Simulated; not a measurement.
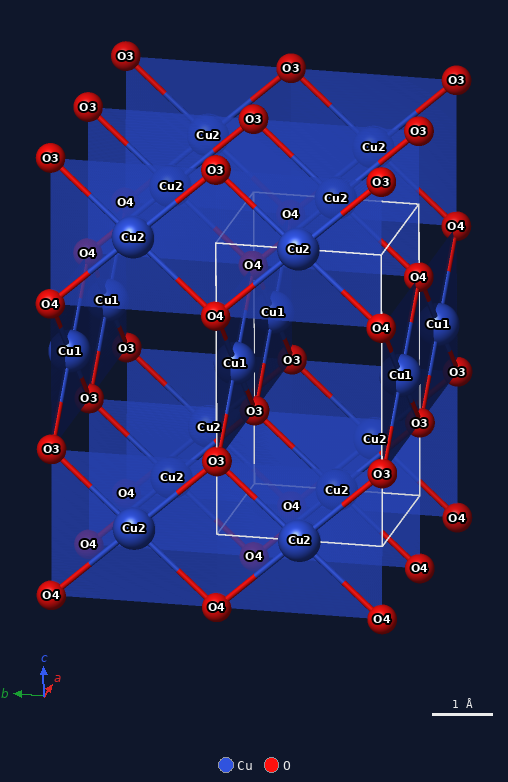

Fig. 1: The input geometry of run A (polyhedral view of the cell of the calculation, repeated 2 × 2 × 1, seen at an oblique angle; polyhedra are completed across the faces of the cell; atoms are numbered from 1 in the order of the input). An atom can appear more than once, as a periodic image.

## CuO: a changed input and its effect

System: CuO (4 atoms in the cell).
Method of run A: DFT PBEsol, scalar-relativistic, plane waves, PAW, spin-polarised.

The structure derives from a Materials Project entry. Text and figures count atoms from 1; the logs count them from 0 in places.

Input, run A:
```yaml
crystal:
  lattice:
    - [2.8795009639, 0.0, 0.0]
    - [0.039072758, 2.8792794796, 0.0]
    - [0.0174953863, 0.0172449008, 5.1763391994]
  atoms:
    - { symbol: Cu, position: [0.5, 0.0, 0.5], spin: -1.0 }
    - { symbol: Cu, position: [0.0, 0.5, 0.0], spin: 1.0 }
    - { symbol: O, position: [0.00157603, 0.99832822, 0.2501129] }
    - { symbol: O, position: [0.99842397, 0.00167178, 0.7498871] }
basis:
  ecutwfc: 420
kpoints:
  mp_grid: { grid: [6, 6, 4] }
hamiltonian:
  xc: pbesol
scf:
  occupations: { method: gaussian, width: 0.1 }
output:
  forces: true
  stress: true
  eigenvalues: true
  populations: true
magnetization:
  spin_polarized: true
```

Command:
```bash
dft run input.yaml --threads 1 --pin off --max-ram 2560MiB --backend cpu --events-out ev --progress --plain --runs-dir out
```

Hardware: 1 thread of Intel Xeon (Granite Rapids), 32 GiB of memory available, shared host.

Output, shortened to warnings, some set-up lines, iterations and results (run A):
```
WARN: the starting moments were not kept: the SCF closed with an absolute magnetisation of 2.3e-5 μB, where they sum to 2 μB in size (2 sites). That is at most 0.1 of that sum. Measured as dr2_m measures the in/out step, that magnetisation stands 4.9e-10 eV from none, at or under the dr2_threshold of 1.0e-7 eV: it is no larger than a step whose dr2_m would equal this threshold. The system may …
Basis set: ecut = 420 eV, 827 PW (Γ), exchange–correlation on 40×40×72 points (8 copies of the dense FFT grid, shifted against one another)
Symmetry: 2 space group operations
k-points: 76 of 144
Initial density: superposition of atomic densities (chi_scale 0.1, normalization cell, long waves kept (reshape's long-wave potential 0.00 eV rms))
[...]
SCF iter   1: F=—  HF=-14295.996448 eV  |F-HF|=—  |Δ(HF+E_count)|=         —  Δρ=8.13e-2 (↑8.09e-2 ↓8.13e-2)  dr2=4.32e-1  dr2_m=2.22e0  M=-0.000 μB ∫|m|=0.642 μB  β_m=0.30  …
SCF iter   2: F=—  HF=-14296.232945 eV  |F-HF|=—  |Δ(HF+E_count)|=   2.36e-1  Δρ=5.86e-2 (↑5.86e-2 ↓5.82e-2)  dr2=2.17e-1  dr2_m=1.15e0  M=0.001 μB ∫|m|=0.626 μB  β_m=0.30  …
SCF iter   3: F=—  HF=-14296.442439 eV  |F-HF|=—  |Δ(HF+E_count)|=   2.09e-1  Δρ=4.16e-2 (↑4.01e-2 ↓4.16e-2)  dr2=7.61e-2  dr2_m=6.10e-1  M=-0.001 μB ∫|m|=0.603 μB  β_m=0.30  …
SCF iter   4: F=—  HF=-14296.507941 eV  |F-HF|=—  |Δ(HF+E_count)|=   6.55e-2  Δρ=3.36e-2 (↑3.36e-2 ↓2.66e-2)  dr2=3.38e-2  dr2_m=3.51e-1  M=0.003 μB ∫|m|=0.564 μB  β_m=0.30  …
SCF iter   5: F=—  HF=-14296.523529 eV  |F-HF|=—  |Δ(HF+E_count)|=   1.56e-2  Δρ=2.34e-2 (↑2.31e-2 ↓2.34e-2)  dr2=5.60e-3  dr2_m=2.10e-1  M=0.001 μB ∫|m|=0.525 μB  β_m=0.30  …
[... 12 lines ...]
SCF iter  18: F=—  HF=-14296.562575 eV  |F-HF|=—  |Δ(HF+E_count)|=   9.81e-8  Δρ=9.41e-6 (↑9.41e-6 ↓8.80e-6)  dr2=1.26e-7  dr2_m=6.84e-10  M=0.000 μB ∫|m|=0.000 μB  β_m=0.91  …
SCF iter  19: F=—  HF=-14296.562575 eV  |F-HF|=—  |Δ(HF+E_count)|=   1.63e-8  Δρ=6.70e-6 (↑5.23e-6 ↓6.70e-6)  dr2=4.81e-8  dr2_m=5.47e-10  M=0.000 μB ∫|m|=0.000 μB  β_m=0.92  …
SCF iter  20: F=—  HF=-14296.562575 eV  |F-HF|=—  |Δ(HF+E_count)|=   1.13e-9  Δρ=3.45e-6 (↑1.94e-6 ↓3.45e-6)  dr2=9.37e-9  dr2_m=2.69e-10  M=0.000 μB ∫|m|=0.000 μB  β_m=0.81  …
SCF iter  21: F=-14296.562575 eV  HF=-14296.562575 eV  |F-HF|=1.81e-9  |Δ(HF+E_count)|=  2.16e-10  Δρ=1.50e-6 (↑1.02e-6 ↓1.50e-6)  dr2=2.04e-9  dr2_m=3.14e-11  M=0.000 μB …
SCF 1 converged in 21 iterations: F = -14296.562575 eV  dr2 = 2.04e-9
WARN: the starting moments were not kept: the SCF closed with an absolute magnetisation of 2.3e-5 μB, where they sum to 2 μB in size (2 sites). That is at most 0.1 of that sum. Measured as dr2_m measures the in/out step, that magnetisation stands 4.9e-10 eV from none, at or under the dr2_threshold …
SCF converged after 21 iterations
Magnetization: 0.0000 μB (25.0000 up, 25.0000 down)
Absolute magnetization: 0.0000 μB (∫|ρ↑−ρ↓|, with the PAW one-centre terms)
Spin contamination: 0.0000 ħ² per cell (⟨S²⟩ above its minimum at these occupations)
Per-site moments (μB) at R_I (Å): [(-7.632161199970314e-6, 0.7983571883277322), (8.263158695838746e-6, 0.7986000271989621), (2.8189743240205187e-7, 0.7983571883277322), (2.818974323466347e-7, 0.7983571883277323)]
Free energy (F): -14296.562575 eV
Harris-Foulkes:  -14296.562575 eV  (|F-HF|=1.81e-9)
Internal energy: -14296.553607 eV  (E = F + TS)
E sigma→0 (E₀):  -14296.558091 eV
Entropy (-TS):   -0.008969 eV (-2.242 meV/atom)
Fermi energy:    11.293053 eV
--- Per-component energies (eV) ---
  E_band       = -908.819273
  E_kinetic    = 941.342340
  E_local      = -10023.411071  (includes V_loc(G=0)·N_el)
  E_nonlocal   = 879.814978
  E_hartree    = 4333.950072
  E_xc         = -320.653707
  E_vxc        = -413.710860  (∫ρ·V_xc dr)
[...]
```

The input of run B differs as follows (lines with − go, lines with + come):
```diff
-    - { symbol: Cu, position: [0.5, 0.0, 0.5], spin: -1.0 }
-    - { symbol: Cu, position: [0.0, 0.5, 0.0], spin: 1.0 }
+    - { symbol: Cu, position: [0.5, 0.0, 0.5] }
+    - { symbol: Cu, position: [0.0, 0.5, 0.0] }
-  mp_grid: { grid: [6, 6, 4] }
+  mp_grid: { grid: [14, 14, 8] }
-magnetization:
-  spin_polarized: true
```

What does this change do to the results?

With the same functional and potentials, run B lies 2.9 meV per atom higher (other lines of the input change too). The SCF takes 8 iterations against 21. The irreducible k-points go from 76 to 788. On the same kind of shared host run B took about 2.7 times as long. The two runs start from different initial densities, which also moves the count.

Output, shortened to warnings, some set-up lines, iterations and results (run B):
```
Basis set: ecut = 420 eV, 827 PW (Γ), exchange–correlation on 40×40×72 points (8 copies of the dense FFT grid, shifted against one another)
Symmetry: 2 space group operations
k-points: 788 of 1568
Initial density: superposition of atomic densities (neutral atoms: chi_scale 0, normalization atom), corrected by the library's trained network
[...]
SCF iter   1: F=—  HF=-14296.583735 eV  |F-HF|=—  |Δ(HF+E_count)|=         —  Δρ=1.89e-2  dr2=1.06e-1  ethr=1.77e-3  ⟨swp⟩=5.1  Hψ=82549  notcnv=0
SCF iter   2: F=—  HF=-14296.608576 eV  |F-HF|=—  |Δ(HF+E_count)|=   2.48e-2  Δρ=2.74e-2  dr2=1.67e-1  ethr=2.13e-4  ⟨swp⟩=2.1  Hψ=52935  notcnv=0  defer=301
SCF iter   3: F=—  HF=-14296.554919 eV  |F-HF|=—  |Δ(HF+E_count)|=   5.37e-2  Δρ=7.82e-3  dr2=1.46e-2  ethr=2.13e-4  ⟨swp⟩=2.0  Hψ=38777  notcnv=0  defer=301
SCF iter   4: F=—  HF=-14296.551416 eV  |F-HF|=—  |Δ(HF+E_count)|=   3.50e-3  Δρ=2.57e-3  dr2=1.87e-3  ethr=2.92e-5  ⟨swp⟩=2.0  Hψ=30911  notcnv=0  defer=301
SCF iter   5: F=—  HF=-14296.551087 eV  |F-HF|=—  |Δ(HF+E_count)|=   3.29e-4  Δρ=4.63e-4  dr2=5.94e-5  ethr=3.74e-6  ⟨swp⟩=2.1  Hψ=29317  notcnv=0  defer=299
SCF iter   6: F=—  HF=-14296.550961 eV  |F-HF|=—  |Δ(HF+E_count)|=   1.25e-4  Δρ=1.68e-4  dr2=7.36e-6  ethr=1.19e-7  ⟨swp⟩=2.3  Hψ=31054  notcnv=0  defer=280
SCF iter   7: F=—  HF=-14296.550961 eV  |F-HF|=—  |Δ(HF+E_count)|=   9.59e-7  Δρ=5.90e-5  dr2=9.27e-7  ethr=1.47e-8  ⟨swp⟩=2.1  Hψ=33446  notcnv=0  defer=280
SCF iter   8: F=-14296.550960 eV  HF=-14296.550960 eV  |F-HF|=4.41e-8  |Δ(HF+E_count)|=   6.87e-8  Δρ=1.38e-5  dr2=5.49e-8  ethr=2.00e-10  ⟨swp⟩=4.2  Hψ=96462  notcnv=0
SCF 1 converged in 8 iterations: F = -14296.550960 eV  dr2 = 5.49e-8
SCF converged after 8 iterations
Free energy (F): -14296.550960 eV
Harris-Foulkes:  -14296.550960 eV  (|F-HF|=4.41e-8)
Internal energy: -14296.538106 eV  (E = F + TS)
E sigma→0 (E₀):  -14296.544533 eV
Entropy (-TS):   -0.012854 eV (-3.214 meV/atom)
Fermi energy:    11.289093 eV
--- Per-component energies (eV) ---
  E_band       = -908.811183
  E_kinetic    = 941.343076
  E_local      = -10023.341198  (includes V_loc(G=0)·N_el)
  E_nonlocal   = 879.783177
  E_hartree    = 4333.888005
  E_xc         = -320.649957
  E_vxc        = -413.706145  (∫ρ·V_xc dr)
  E_paw        = -3552.351488  (= ΣΔE_a)
  E_vpaw       = -960.689852  (= ΣTr[D̂ρ^β])
  E_aug_tail   = 0.005495  (compensation charges beyond the density's cutoff)
  E_ewald      = -6555.698196
  E_core_change = 0.482980  (= ΣΔE_core)
  E_smearing   = -0.012854  (= −TS)
  E_closure    = -0.000000  (closes the sum)
  Σ components = -14296.550960   (vs F -14296.550960, Δ=0.00e0)
--- Forces (eV/Å), atoms counted from 1 ---
  atom   1  Cu     0.00000000     0.00000000     0.00000000
  atom   2  Cu     0.00000000     0.00000000     0.00000000
  atom   3  O     -0.00543521     0.00692810    -0.00902879
  atom   4  O      0.00543521    -0.00692810     0.00902879
  max |Σ_I F_I| component: 0.00e0 eV/Å
--- Stress (GPa, compression-positive) ---
       -0.764196      -0.091302      -0.015480
       -0.091302      -0.802394      -0.003363
       -0.015480      -0.003363      -4.574712
  P = ⅓ Tr σ = -2.0471 GPa (-20.471 kbar)
--- Löwdin populations: 4 sites ---
  site symbol       q [e]
     0     Cu     18.0194
     1     Cu     18.0203
     2      O      6.8657
     3      O      6.8657
  spilling = 0.004577 (of n_electrons = 50.000000)
```

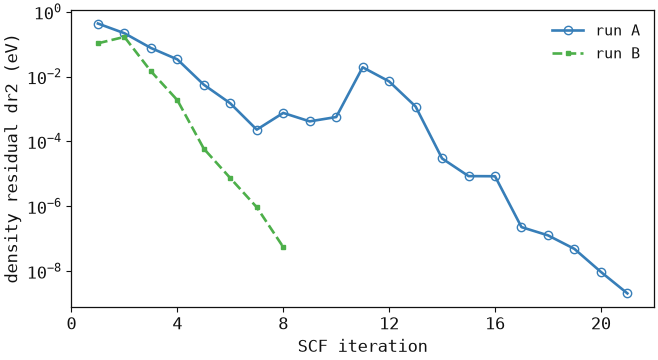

Fig. 2: Convergence of the two runs: density residual dr2 against the SCF iteration. Run A takes 21 iterations in all, and run B takes 8.

The two runs side by side:

```tsv
quantity	run A	run B
outcome	converged	converged
free energy per atom (eV)	−3574.1406	−3574.1377
energy per atom, smearing taken to zero (eV)	−3574.1395	−3574.1361
gap on the mesh (eV)	0.00	0.00
net moment of the cell (μB)	0.00	–
absolute moment of the cell (μB)	0.00	–
pressure (GPa)	−2.09	−2.05
largest force (eV/Å)	0.014	0.013
SCF iterations	21	8
irreducible k-points	76	788
plane waves at Γ	827	827
wall time (shared host)	10 s	28 s
```

For run A: Warnings: starting moments were lost or changed. For run B: The run has no spin polarisation, so a magnetic state may lie lower.
